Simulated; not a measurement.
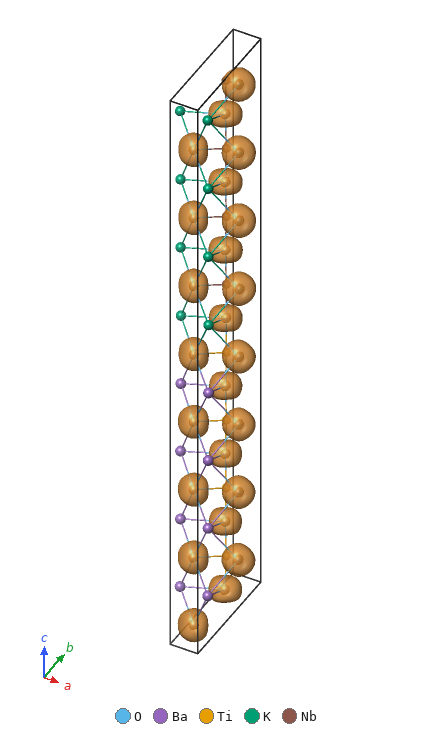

*KBaTiNbO6 (interface cell). Isosurface of the ELF at 0.6 (orange), seen slightly off an axis. Only the valence region is drawn (cores and ρ < 0.01 e/Å³ removed). Sticks mark near contacts.*

Computed without spin polarisation.

Level of theory: DFT PBEsol, scalar-relativistic, plane waves, PAW.

Core electrons are frozen (PAW), and the valence fields are smoothed inside the atomic spheres.

**What do the ELF domains correspond to?**

At this value the surface marks out 24 regions wrapped around O (the valence shell of each), counted in one cell of 40 atoms. Any copies at cell faces, edges or corners count once.

Values along the shortest contacts:
Ti–O (1.81 Å): the ELF peaks at about 0.80 in the valence shell of O, 0.5 Å from its nucleus, and is about 0.25 at the midpoint: no localised pair shows between them. Nb–O (1.86 Å): the ELF peaks at about 0.80 in the valence shell of O, 0.5 Å from its nucleus, and drops to about 0.30 between the two atoms (no localised pair shows between them).

Time and hardware: the PBEsol cell relaxation behind this (40 atoms in its input) needed 6.5 min on 4 threads of Intel Xeon 6975P-C (Granite Rapids), with a peak memory of 3.3 GiB. The host was shared, and the program was a development build.
